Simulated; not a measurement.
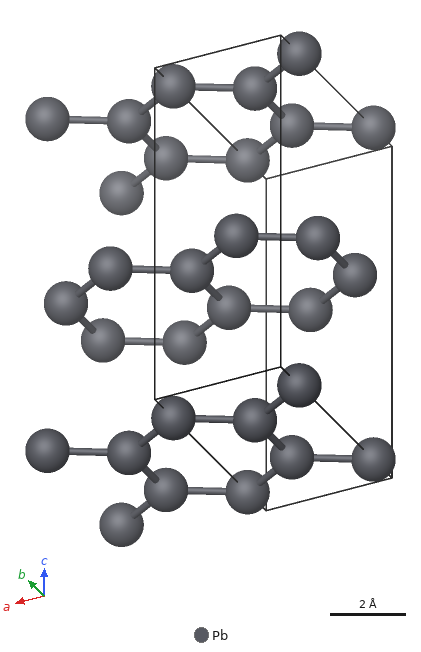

The starting point is a symmetric starting cell of Pb (made from another compound by putting Pb in place of C). The picture is a ball-and-stick view of the conventional cell (4 times the calculation's cell), repeated 2 × 1 × 1 with one cell outlined, seen from a free direction. Lengths and directions refer to the drawn axes.

Computed with an electronic-structure code, DFT PBEsol, scalar-relativistic, plane waves, PAW. (plane-wave cutoff 420 eV; k-point mesh 14 × 14 × 14; occupations gaussian; smearing width 0.1 eV; no spin polarisation)

Change: The cell is strained by +1.4 % along c and −4.6 % across it (volume −7.7 %) and atoms are displaced by 0.09 Å relative to the cell: Pb2 0.09 Å along −b. No relaxation follows. The starting cell wasn't computed here and needn't be at equilibrium, so the pressure needn't be due to the change alone.

The input:
```yaml
crystal:
  lattice:
    - [0.0, 3.1513604013, 5.2718691695]
    - [1.8190790568, 0.0, 5.2718691695]
    - [1.8190790568, 3.1513604013, 0.0]
  atoms:
    - { symbol: Pb, position: [0.1807743724, 0.8192256276, 0.1807743724] }
    - { symbol: Pb, position: [0.8192256276, 0.1807743724, 0.8192256276] }
basis:
  ecutwfc: 420
kpoints:
  mp_grid: { grid: [14, 14, 14] }
hamiltonian:
  xc: pbesol
scf:
  occupations: { method: gaussian, width: 0.1 }
output:
  forces: true
  stress: true
  eigenvalues: true
  populations: true
```

Question: What is the effect?

Answer: The pressure is 138.5 GPa (not all of it need come from the change, since the unchanged cell can be under pressure at this level too). The principal stresses (compression positive) are 271.7 GPa along a, 144.7 GPa along b, −0.7 GPa along c. The largest forces, 14 eV/Å, act on Pb1 and Pb2; on Pb1 it points along −b. The forces point straight back along the displacements (cosine −1.00). Near-neighbour distances before and after: Pb–Pb 2.202 → 2.018 to 2.279 Å. The space group stays Fmmm (No. 69).

Drawn alike, the variant:

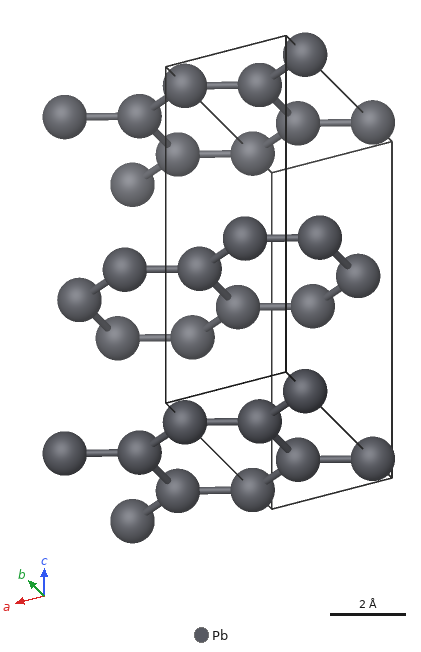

Run time: the PBEsol single point behind this (2 atoms in its input) took 47 s of wall time on one thread (processor not recorded). The program was a development build.
